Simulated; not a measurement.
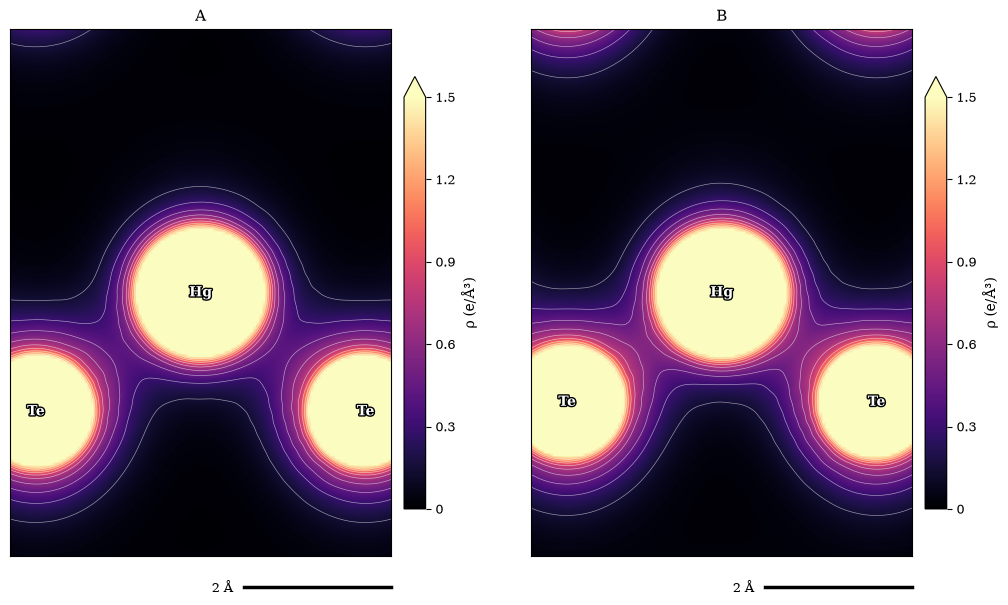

HgTe. The valence electron density of two cells that differ in size and shape, on the (101̄) plane of each (indices in the axes of the calculation cell), at one length scale and on one colour scale: A has 32.2 Å³ an atom and B 26.1.

The calculation used DFT PBEsol, scalar-relativistic, plane waves, PAW.

The density is the valence pseudo-density of a PAW calculation; it isn't the true density close to the nuclei.

What changes from the larger cell to the smaller?

From the larger cell to the smaller, the shortest Hg–Te contact goes from 2.75 to 2.57 Å, and the density at its midpoint from 0.41 to 0.56 e/Å³; the pressure goes from 3.5 to 24 GPa.

Timing: of two timed runs behind this (PBEsol single point; inputs of 2 atoms), the shorter took 9.9 s of wall time and the longer 28 s, on one thread of Intel Xeon at 2.7 GHz. The hosts were shared with other jobs. The program was a development build.
